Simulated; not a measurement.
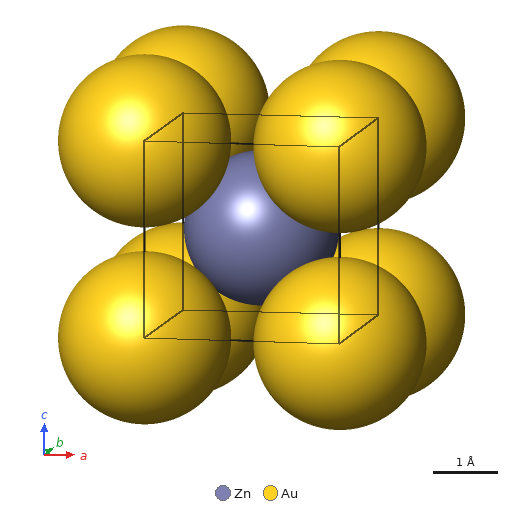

This space-filling model is shown slightly off an axis. The parallelepiped is the conventional unit cell. Cell: a = 3.13 Å, b = 3.13 Å, c = 3.13 Å, α = 90.00°, β = 90.00°, γ = 90.00°.

The structure was taken from a structure as deposited in the Crystallography Open Database. Earlier steps of the study may have refined or changed the cell and positions. It was run through an electronic-structure code as a DFT input.

**State composition, symmetry and coordination.**

Formula: ZnAu. It takes space group Pm-3m (No. 221) on a primitive cubic lattice. The structure is of the kind named caesium chloride (CsCl, B2) type. The cell comprises 1 formula unit: 1 Zn, 1 Au. The neighbours of Zn are eight Au in a cubic arrangement at about 2.7 Å. Each Au atom is coordinated by eight Zn in a cubic arrangement at about 2.7 Å.

Level of theory and settings: DFT PBEsol, scalar-relativistic, plane waves, PAW, an energy cutoff of 420 eV, a 14×14×14 k-point grid, Gaussian smearing of 0.1 eV, no spin polarisation.

**Does it come out as a metal, or with a gap?**

No gap: in this calculation bands cross the Fermi level.

**How charged are the atoms, by the Bader scheme?**

Zn +0.58 e; Au -0.58 e.

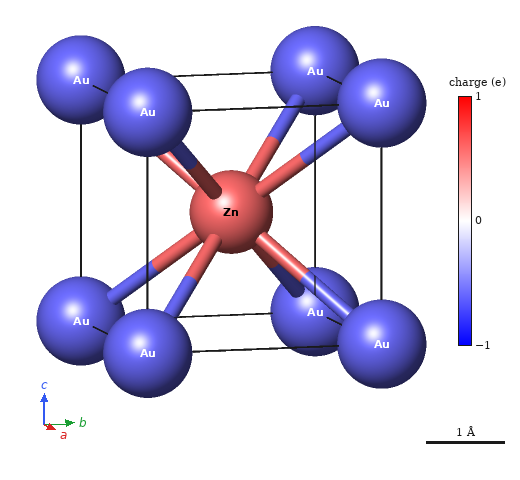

The atoms coloured by those charges. The run's cell of 2 atoms is drawn.

**Does this geometry sit at a stationary point of the energy?**

Yes. All forces vanish to within 0.01 eV/Å. The pressure is 0.0 GPa, close to zero.

A run of the PBEsol single point behind this (2 atoms in its input) took 25 s of wall time on one thread of Intel Xeon Platinum 8488C (Sapphire Rapids), with a peak memory of 0.44 GiB. Launch command: `dft run input.yaml --threads 1 --pin off --max-ram 2560MiB --backend cpu --events-out ev --progress --plain --runs-dir out`. The host was shared, so the time is rough. The program was a development build.
